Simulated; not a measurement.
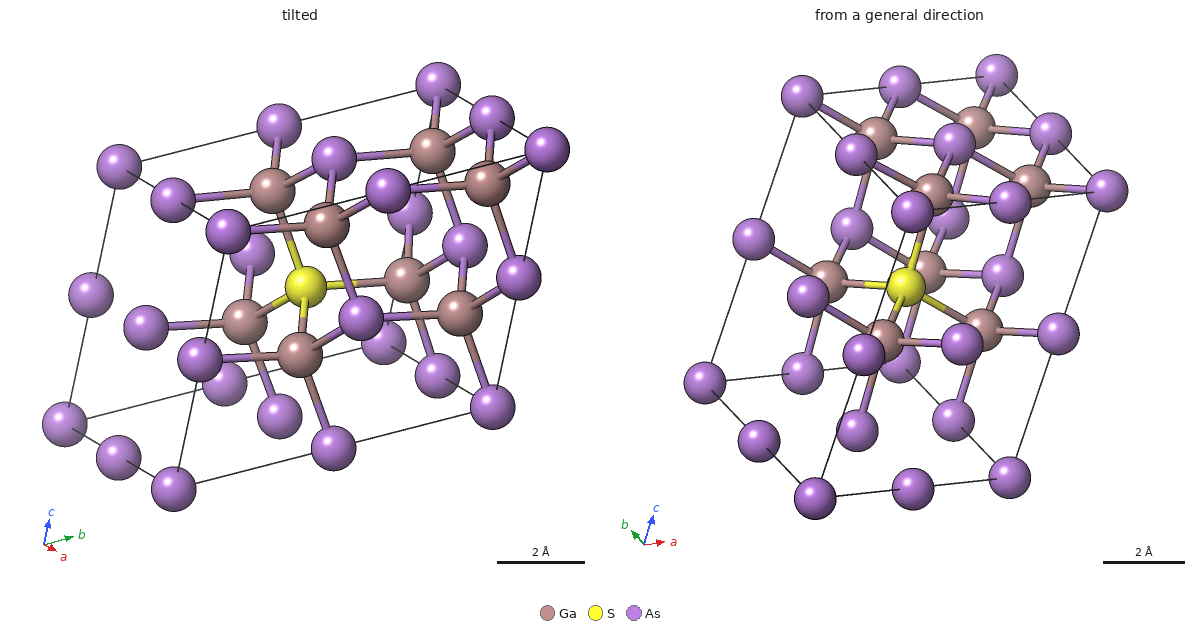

Crystal structure, ball-and-stick style, seen slightly off an axis and from a general direction. The lines enclose the supercell; boundary atoms appear with their images. The host is GaAs, in a cell of 16 sites, and the cell carries a charge of +1.

Question: What imperfection does the supercell contain?

Answer: Sulfur on an arsenic site (a substitutional impurity). It is bonded to four Ga in a tetrahedral arrangement at about 2.5 Å.

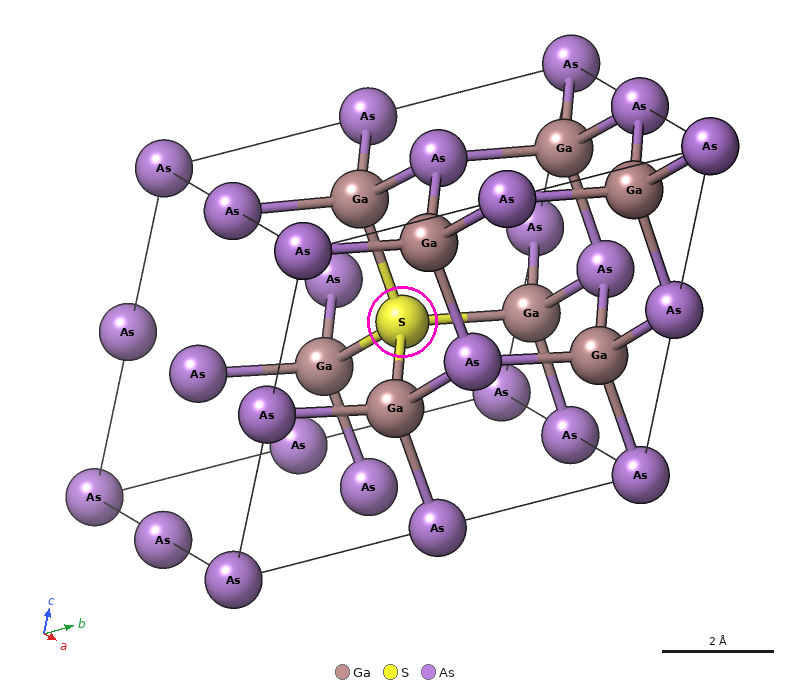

The same cell with a ring at the defect's site.

The atoms were relaxed in the host's cell with DFT LDA, scalar-relativistic, plane waves, PAW.

Cost: the LDA relaxation behind this (16 atoms in its input) needed 86 s on 4 threads of Intel Xeon at 2.1 GHz (Emerald Rapids), with a peak memory of 1.4 GiB. The machine was shared, so the time is rough. The program was a development build.
